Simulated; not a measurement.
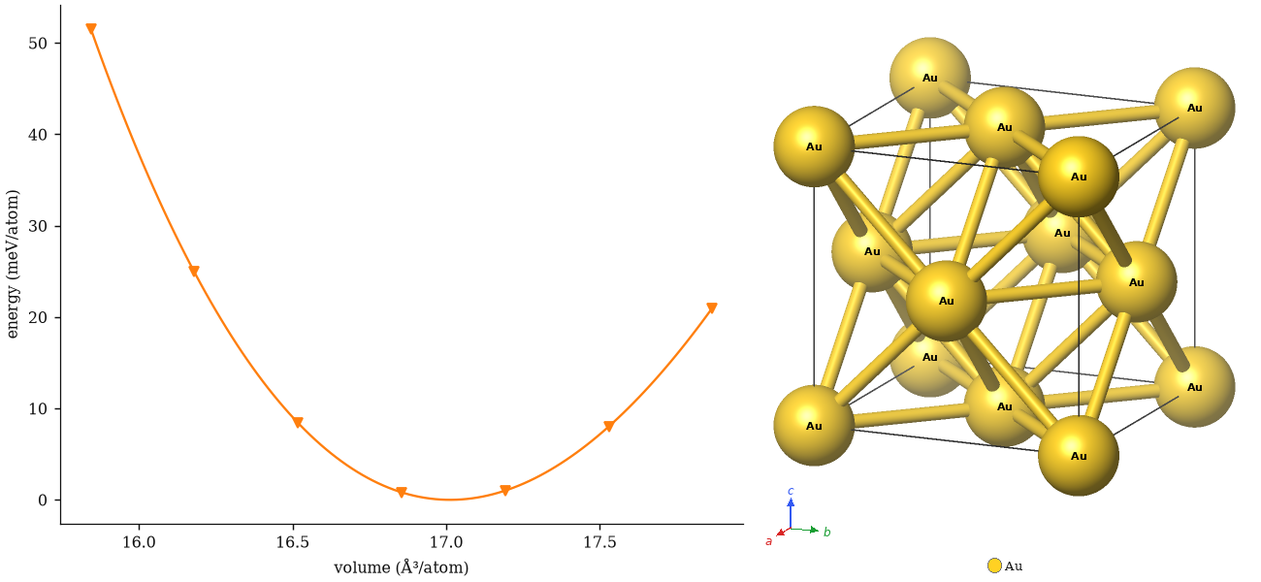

The picture above shows the energy against volume for Au, space group Fm-3m (No. 225). The conventional cell is drawn beside the plot.

Structure:
```
Au
1.0
     0.00000    2.03500    2.03500
     2.03500    0.00000    2.03500
     2.03500    2.03500    0.00000
Au
1
Direct
  0.00000 0.00000 0.00000
```

How it was computed, with an electronic-structure code: plane-wave DFT, no spin polarisation; energies at scaled volumes of the given cell, shape and fractions fixed, counted from the fit's minimum, third-order Birch-Murnaghan fit. Level: PBEsol.

k mesh 11×11×11; occupations Fermi–Dirac; smearing width 0.05 eV; potentials built-in PAW; wave cutoff 420 eV; density cutoff 1680 eV.

This calculation gives: equilibrium volume 17.01 Å³/atom and bulk modulus 175 GPa.

Now the level changes from PBEsol to HSE06. The second calculation uses k mesh 6×6×6. Predict the effect.

The equilibrium volume rises from 17.01 to 17.71 Å³/atom (+4.1 %) and the bulk modulus falls from 175 to 146 GPa (−17 %).

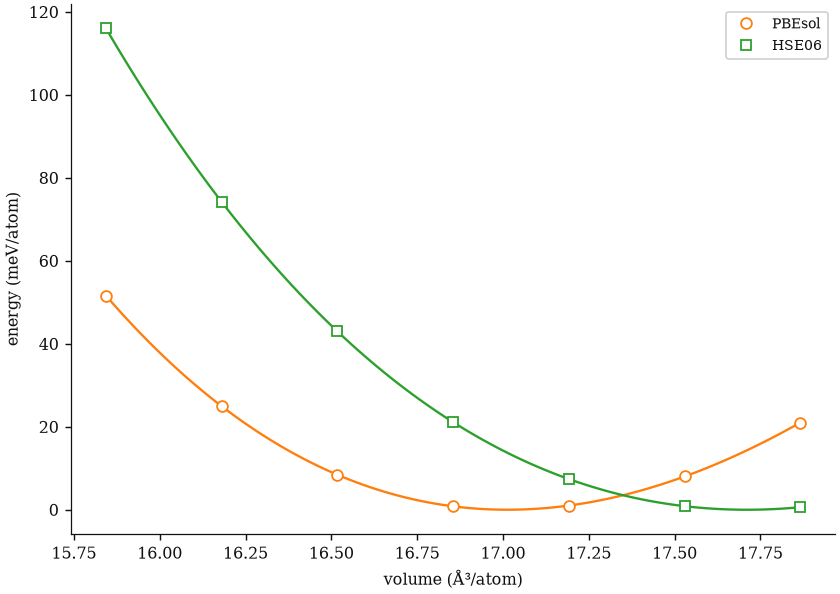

The two results together.

For PBEsol, limits of the calculation: spin-orbit coupling left out, heavy elements.

For HSE06, limits of the calculation: coarse k mesh; spin-orbit coupling left out, heavy elements.

V0 and the bulk modulus come from third-order Birch–Murnaghan fits.

Run times: 16 timed runs behind this needed 0.95 to 76 s of wall time each (median 8.5 s), on 1 to 2 threads of AMD EPYC 7R13 (Zen 3) or Intel Xeon at 2.3 GHz, plus one NVIDIA H100 GPU for 7 of the runs. For example: PBEsol single point (7 runs), 0.95 to 2.1 s each on one thread; HSE06 equation of state, 76 s on 2 threads. Each time covers all that its run computed. The hosts were shared with other jobs. The program was a development build.
